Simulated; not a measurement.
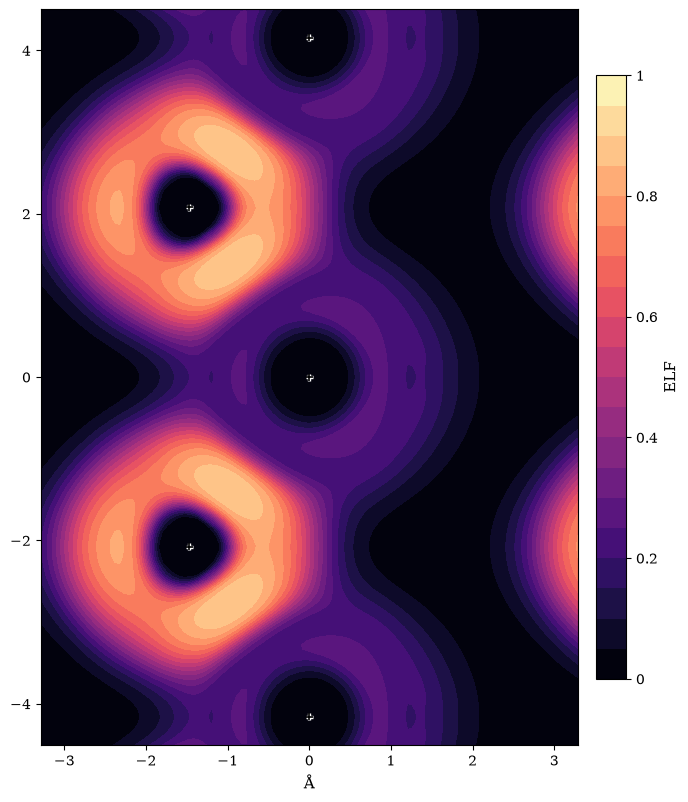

The electron localisation function on a plane through atoms (crosses mark nuclei in the plane).

Method: DFT PBEsol, scalar-relativistic, plane waves, PAW.

Candidates:
A. GaAs, a = 3.99 Å, b = 3.99 Å, c = 6.58 Å, α = 90.00°, β = 90.00°, γ = 120.00°. Space group P6₃mc; a cell that goes back to a database of computed crystals (as listed there, or changed since), not necessarily the ambient phase.
B. InP, a = 5.88 Å, b = 5.88 Å, c = 5.88 Å, α = 90.00°, β = 90.00°, γ = 90.00°. Space group F-43m.

**Which candidate gave the map?**

Candidate B: InP on the (101) plane of the conventional cell, which holds In and P. In–P (2.55 Å): the ELF peaks at about 0.90 in the valence shell of P, 0.9 Å from its nucleus, and is about 0.55 at the midpoint.

Time and hardware: of two timed runs behind this (PBEsol cell relaxation; inputs of 2 to 4 atoms), the shorter took 15 s of wall time and the longer 34 s, on 1 to 4 threads of Arm Neoverse N1. The hosts were shared, so the times are rough. The program was a development build.
